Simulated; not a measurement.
CaBr2, space group P4_2/mnm (No. 136), a = 6.722 Å, b = 6.722 Å, c = 4.311 Å, α = 90.00°, β = 90.00°, γ = 90.00°

```csv
site,Wyckoff,x,y,z
Ca,2a,0.0000,0.0000,0.0000
Br,4f,0.8012,0.1988,0.5000
```

Origin: the end point of a relaxation at fixed volume with DFT PBE, scalar-relativistic, plane waves, PAW.

Q: Describe the coordination of Ca.

A: CaBr6: a slightly distorted octahedron (coordination number 6, S = 0.29; next best trigonal prism, S = 16.1). Bonds: 6 × Ca–Br 2.86 Å. The next neighbour, not counted, lies at 4.31 Å.

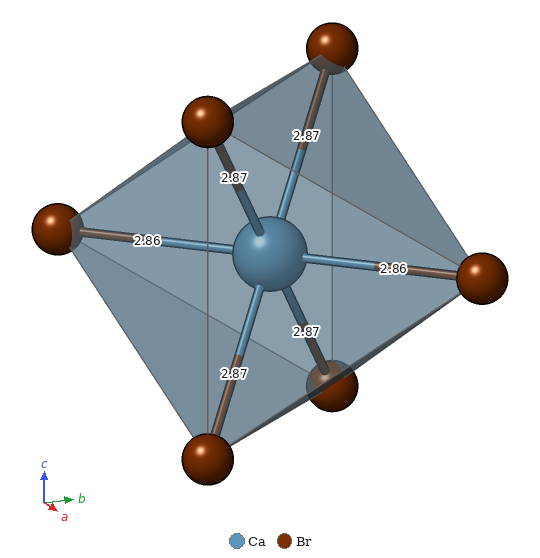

The polyhedron about Ca. Continuous shape measures are computed against ideal polyhedra (0 is ideal; above about 3 the distortion is strong).

Time and hardware: the PBE fixed-volume relaxation behind this (6 atoms in its input) took 27 s on one thread (processor not recorded). The program was a development build.
